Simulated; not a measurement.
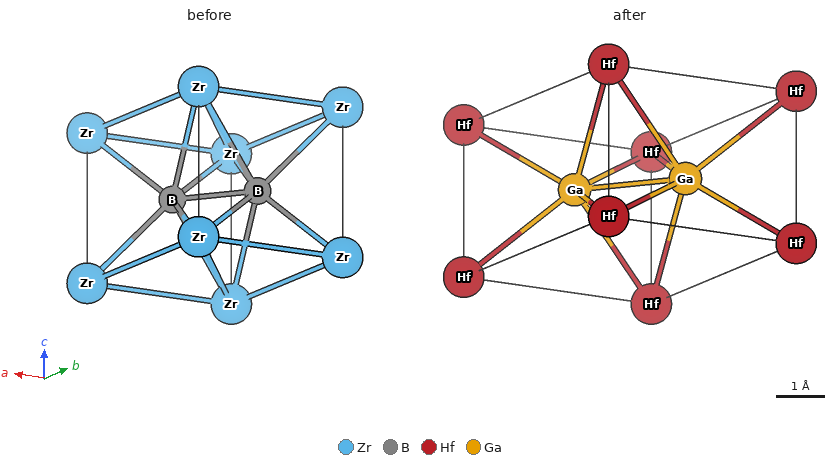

Left: crystalline ZrB2 (set up in P6/mmm). Right: the same structure after one change, at the same scale. Style: ball-and-stick. Shown: the cell of the calculation, from a free direction.

These are results of DFT PBE, scalar-relativistic, plane waves, PAW, not measurements. (plane-wave cutoff 420 eV; occupations gaussian; smearing width 0.1 eV; no spin polarisation) The k-mesh is chosen for each cell (15×15×12, 12×12×12).

What was changed?

Every boron atom is replaced by gallium and every zirconium atom is replaced by hafnium, which gives HfGa₂. Cell and atoms are relaxed again (to zero pressure within 0.1 GPa, forces under 0.01 eV/Å).

How do the computed properties respond?

The volume per atom goes from 10.28 to 17.64 Å³. The drawn cell changes as follows: a = b 3.171 → 4.127 Å (+30.2 %), c 3.542 → 3.588 Å (+1.3 %); the volume changes by +71.6 %. The space group stays P6/mmm (No. 191).

Run times: of two of the runs behind this (PBE cell relaxation; inputs of 3 atoms), the shorter took 7.5 s of wall time and the longer 88 s, on 1 to 4 threads of Arm Neoverse V2 (where recorded). Some hosts were shared with other jobs. The program was a development build.
